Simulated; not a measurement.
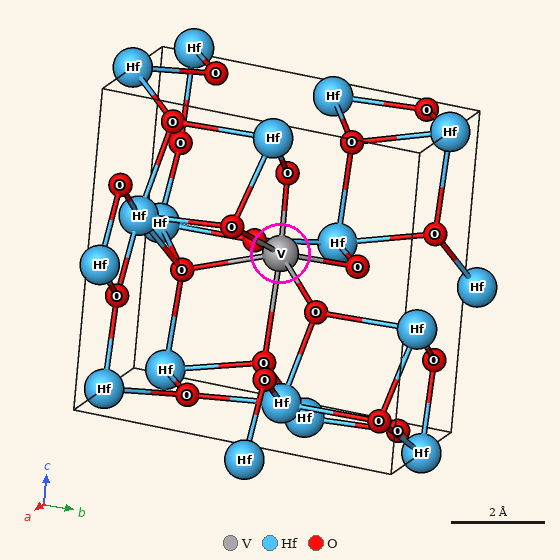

Drawn in the ball-and-stick manner and seen slightly off an axis. The edges of the supercell are marked. The host is HfO$_{2}$, in a cell of 24 sites, and the cell is neutral. A ring marks the defect's site.

### Identify the point defect.

Vanadium on a hafnium site (a substitutional impurity). It is bonded to seven O at about 1.8 to 2.6 Å. Some metal-metal contacts may not be counted.

Setup: unnamed code, DFT PBE, scalar-relativistic, plane waves, PAW; wavefunction cutoff 420 eV, a 2×2×2 grid in reciprocal space, Gaussian smearing of 0.02 eV, collinear spins.

### Is there a net moment in the defective cell?

Yes, a net moment of 1.0 μB per cell in this solution.

The atoms were relaxed in the host's cell with DFT PBE, scalar-relativistic, plane waves, PAW.

The PBE relaxation behind this (24 atoms in its input) needed 3.3 min on 8 threads of Arm Neoverse V1, with a peak memory of 2.1 GiB. The machine was shared, and the program was a development build.
